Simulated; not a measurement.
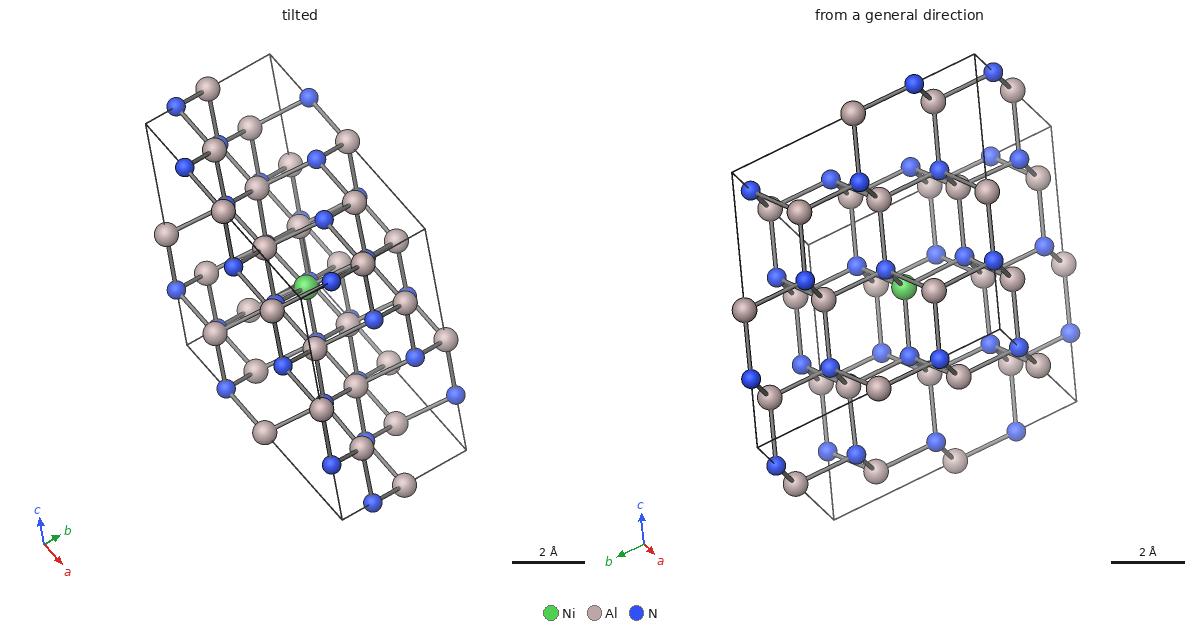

A ball-and-stick rendering, viewed slightly off an axis and from a general direction. The frame is the supercell; atoms at its boundary are shown with their periodic copies. The host is AlN, in a cell of 32 sites, and the cell carries a charge of +1.

Identify the point defect.

Answer. Nickel on an aluminium site (a substitutional impurity). It is bonded to four N in a tetrahedral arrangement at about 1.9 Å.

Electronic-structure method: DFT PBE, scalar-relativistic, plane waves, PAW. Parameters: plane waves up to 420 eV, k-point mesh 2×2×2, Gaussian smearing of 0.01 eV, collinear spins.

Does the calculation give a net moment?

Answer. Yes, 2.0 μB in the cell.

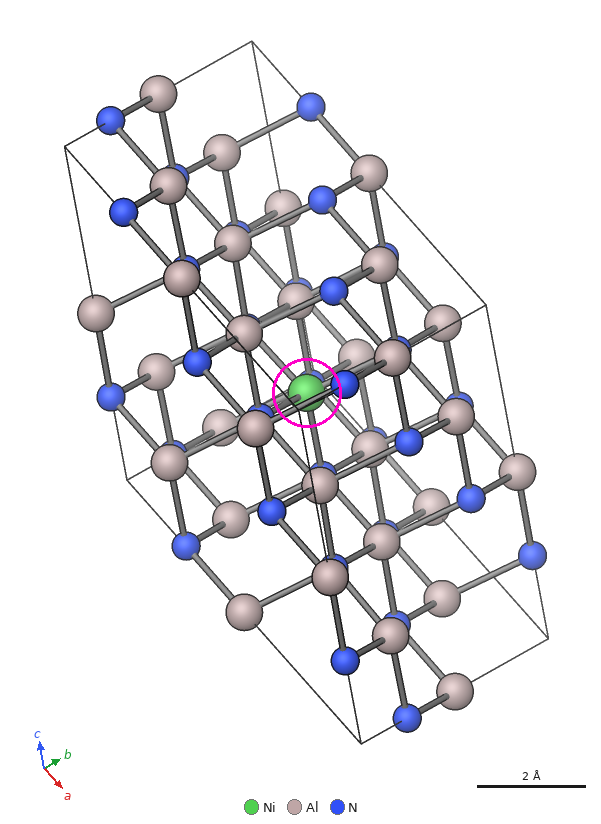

The same cell with a ring at the defect's site.

The atoms were relaxed in the host's cell with the program, DFT PBE, scalar-relativistic, plane waves, PAW.

The PBE relaxation behind this (32 atoms in its input) took 2.5 min (wall time) on 4 threads of Arm Neoverse V1, with a peak memory of 1.1 GiB. The machine was shared, and the program was a development build.
